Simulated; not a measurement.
## Electronic structure of LaSb₁₂Os₄ in real space

The calculation's input:

```
crystal:
  lattice:
    - [-4.624327117, 4.624327117, 4.624327117]
    - [4.624327117, -4.624327117, 4.624327117]
    - [4.624327117, 4.624327117, -4.624327117]
  atoms:
    - { symbol: La, position: [0.0, 0.0, 0.0] }
    - { symbol: Sb, position: [0.3403687948, 0.1570966207, 0.4974654155] }
    - { symbol: Sb, position: [0.6596312052, 0.8429033793, 0.5025345845] }
    - { symbol: Sb, position: [0.6596312052, 0.1570966207, 0.8167278259] }
    - { symbol: Sb, position: [0.3403687948, 0.8429033793, 0.1832721741] }
    - { symbol: Sb, position: [0.1832721741, 0.3403687948, 0.8429033793] }
    - { symbol: Sb, position: [0.8167278259, 0.6596312052, 0.1570966207] }
    - { symbol: Sb, position: [0.5025345845, 0.6596312052, 0.8429033793] }
    - { symbol: Sb, position: [0.4974654155, 0.3403687948, 0.1570966207] }
    - { symbol: Sb, position: [0.8429033793, 0.5025345845, 0.6596312052] }
    - { symbol: Sb, position: [0.1570966207, 0.4974654155, 0.3403687948] }
    - { symbol: Sb, position: [0.8429033793, 0.1832721741, 0.3403687948] }
    - { symbol: Sb, position: [0.1570966207, 0.8167278259, 0.6596312052] }
    - { symbol: Os, position: [0.0, 0.0, 0.5] }
    - { symbol: Os, position: [0.5, 0.5, 0.5] }
    - { symbol: Os, position: [0.0, 0.5, 0.0] }
    - { symbol: Os, position: [0.5, 0.0, 0.0] }
basis:
  ecutwfc: 420
kpoints:
  mp_grid: { grid: [6, 6, 6] }
  band_path:
    path:
      - [[0.0, 0.0, 0.0], [0.5, -0.5, 0.5], [0.0, 0.0, 0.5], [0.0, 0.0, 0.0], [0.25, 0.25, 0.25], [0.5, -0.5, 0.5]]
      - [[0.25, 0.25, 0.25], [0.0, 0.0, 0.5]]
    npoints: 10
hamiltonian:
  xc: lda
scf:
  occupations: { method: gaussian, width: 0.1 }
  n_extra_bands: 42
output:
  forces: true
  stress: true
  eigenvalues: true
  populations: true
  dos: { projected: true, de: 0.02, nscf_kmesh: { grid: [9, 9, 9] } }
  bader: false
  write_density: true
  write_potential: true
  elf: true
  volumetric_format: npy
```

Launched as:

```sh
dft run input.yaml --threads 8 --pin off --max-ram 22528MiB --backend cpu --events-out ev --progress --plain --runs-dir out
```

Below, planes, directions and counts refer to the conventional cell (a = 9.25 Å, b = 9.25 Å, c = 9.25 Å, α = 90.00°, β = 90.00°, γ = 90.00°).

Space group Im-3; a structure from a database of computed crystals, not necessarily the ambient phase; computed without spin polarisation.

Level of theory: DFT LDA, scalar-relativistic, plane waves, PAW.

The density is the valence pseudo-density of a PAW calculation; it isn't the true density close to the nuclei.

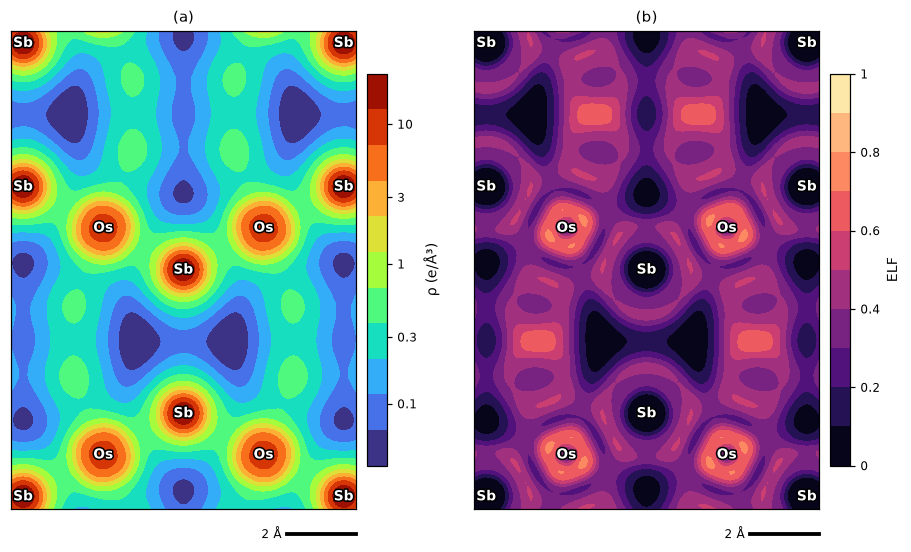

Figure 1. (a) valence charge density (pseudo); (b) ELF on the (101) plane of the conventional cell.

Question: What do the fields say about this system?

Answer:
- The plane passes through Sb and Os nuclei.
- Sb–Os (2.60 Å): ρ is about 0.52 e/Å³ halfway; the ELF is about 0.45 at the midpoint.
- Between the atoms the lowest density in this plane is 0.04 e/Å³.
- The features right at Os lie inside the PAW spheres, where the map follows smoothed inner orbitals and isn't to be read closely.

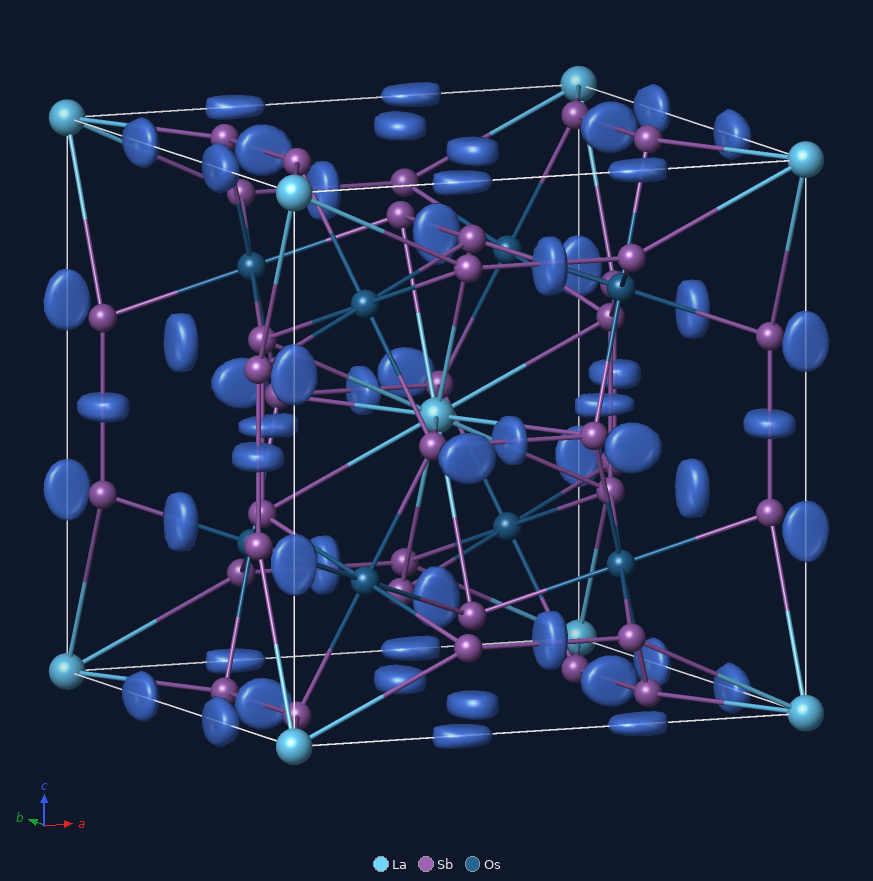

Figure 2. Isosurface of the ELF at 0.6 (blue), seen at an oblique angle. Only the valence region is drawn (cores and ρ < 0.01 e/Å³ removed). Sticks mark near contacts.

Question: What do the ELF domains correspond to?

Answer: The surface consists of 24 regions between bonded Sb–Sb atoms, counted in one cell of 34 atoms. Any copies at cell faces, edges or corners count once. Along the contacts the grid gives the following. Sb–Sb (2.91 Å): the ELF peaks at about 0.65 between the atoms.

Question: Does the calculation make it a metal, or give it a gap?

Answer: It has no gap at the Fermi level in this calculation.

Time and hardware: the LDA single point behind this (17 atoms in its input) took 40 s of wall time on 8 threads of Intel Xeon Platinum 8488C (Sapphire Rapids), with a peak memory of 4.3 GiB. The host was shared with other jobs. The program was a development build.
